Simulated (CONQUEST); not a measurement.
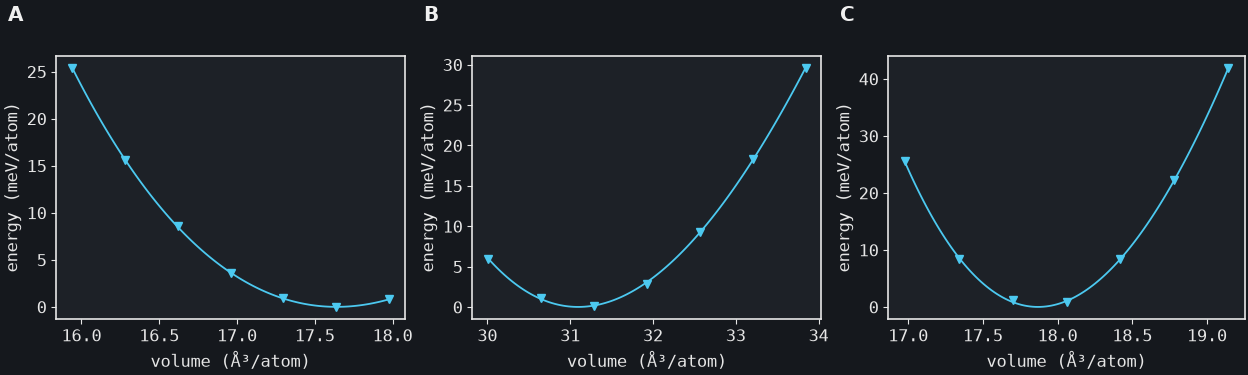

Each panel shows the energy against volume for one of these solids: CaHCl, P4/nmm (No. 129); HfPd, Pm-3m (No. 221); TlBi₂, P6/mmm (No. 191).

Calculation (CONQUEST 1.3): DFT in numerical atomic orbitals with pseudopotentials, no spin polarisation; energies at scaled volumes of the given cell, shape and fractions fixed, counted from the fit's minimum, third-order Birch-Murnaghan fit. Level: PBEsol.

**Match the panels to the solids.**

A is CaHCl (energy from −0.01 meV/atom to 25.40 meV/atom, V0 17.64 Å³/atom, B0 41.3 GPa); B is TlBi₂ (energy from 0.18 meV/atom to 29.56 meV/atom, V0 31.1 Å³/atom, B0 46.9 GPa); C is HfPd (energy from 0.94 meV/atom to 41.92 meV/atom, V0 17.87 Å³/atom, B0 167 GPa).

For CaHCl, limits of the calculation: shape and atomic fractions are frozen while scaling, which makes layered, chain and framework solids too stiff.

For TlBi₂, limits of the calculation: spin-orbit coupling left out, heavy elements; shape and atomic fractions are frozen while scaling, which makes layered, chain and framework solids too stiff.

Run times: 3 timed runs behind this (PBEsol equation of state) needed 7.8 to 23 min of wall time each, on one thread of various AMD EPYC and Intel Xeon processors. The hosts were shared, so the times are rough.
